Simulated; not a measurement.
System: CoPdO₂, space group R-3m (No. 166).

Starting cell:
```yaml
crystal:
  lattice:
    - [1.41912, 0.81933, 5.93932]
    - [-1.41912, 0.81933, 5.93932]
    - [0.00000, -1.63866, 5.93932]
  atoms:
    - { symbol: Co, position: [0.50000, 0.50000, 0.50000] }
    - { symbol: Pd, position: [0.00000, 0.00000, 0.00000] }
    - { symbol: O, position: [0.11180, 0.11180, 0.11180] }
    - { symbol: O, position: [0.88820, 0.88820, 0.88820] }
```

Input of one of the runs behind the figure:
```
crystal:
  lattice:
    - [1.4189215018, 0.819214711, 5.9409537548]
    - [-1.4189215018, 0.819214711, 5.9409537548]
    - [0.0, -1.638429422, 5.9409537548]
  atoms:
    - { symbol: Co, position: [0.5, 0.5, 0.5], spin: 0.05 }
    - { symbol: Pd, position: [0.0, 0.0, 0.0], spin: 0.05 }
    - { symbol: O, position: [0.1117844961, 0.1117844961, 0.1117844961] }
    - { symbol: O, position: [0.8882155039, 0.8882155039, 0.8882155039] }
basis:
  ecutwfc: 420
  ecutrho_ratio: 4
kpoints:
  mp_grid: { grid: [10, 10, 10] }
hamiltonian:
  xc: rpbe
  dispersion: d4
  hubbard:
    sites:
      - { species: Co, l: d, u_eff: 3.3, starting_ns: start.occupation_matrices }
    ns_hold: { iters: 6 }
scf:
  occupations: { method: gaussian, width: 0.05 }
  lower_state_search: "off"
output:
  forces: true
  stress: true
  eigenvalues: true
  populations: true
magnetization:
  spin_polarized: true
relax:
  f_tol: 0.01
  max_steps: 40
  cell: { stress_tol: 0.1, fix: [volume] }
```

Launched with:
```bash
dft run input.yaml --threads 4 --pin off --max-ram 8192MiB --backend cpu --events-out ev --progress --plain --runs-dir out
```

Calculation: plane-wave density functional theory, PAW datasets, Gaussian smearing 0.05 eV: equation of state, the given zero-pressure cell scaled in volume with shape and atoms relaxed. Level: RPBE with D4, collinear spin. Hubbard U_eff: Co 3.3 eV. The state reached is without moments.

```json
{"setting": "exact exchange fraction", "value": "0"}
{"setting": "fraction rule", "value": "fixed"}
{"setting": "exchange screening", "value": "0 1/Å"}
{"setting": "wave cutoff", "value": "420 eV"}
{"setting": "k mesh", "value": "10×10×10"}
```

V(given) is 10.36 Å³/atom.

Describe the result: the energy above the given cell against V/V(given). The V/V(given) takes the values 0.96, 0.98, 1.00, 1.02, 1.04.

The energy above the given cell is 11.07 meV/atom at V/V(given) 0.96 and 9.53 meV/atom at 1.04; the lowest computed point is at V/V(given) 1.00 (0.00 meV/atom), and no other minimum shows. The bulk modulus is 198 GPa. The bulk modulus pressure slope is 4.41. The gap on the k mesh is 0 eV.

```tsv
V/V(given)	energy above the given cell (meV/atom)
0.96	11.07
0.98	2.67
1.00	0.00
1.02	2.45
1.04	9.53
```

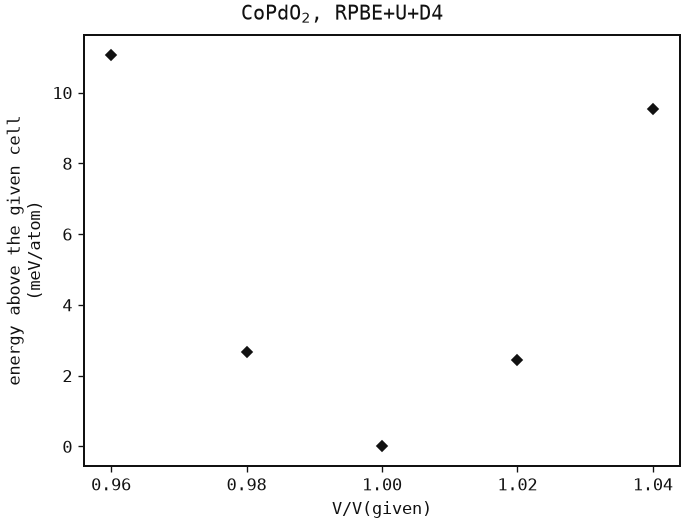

Limits of the calculation: filled bands differ between k-points; in some of the runs the starting moments died away; state of the open shells carried from another run.

Run times: 5 of the runs behind this (inputs of 4 atoms) needed 27 to 38 s of wall time each (median 32 s), on 4 threads of Arm Neoverse V1. The hosts were shared with other jobs. The program was a development build.
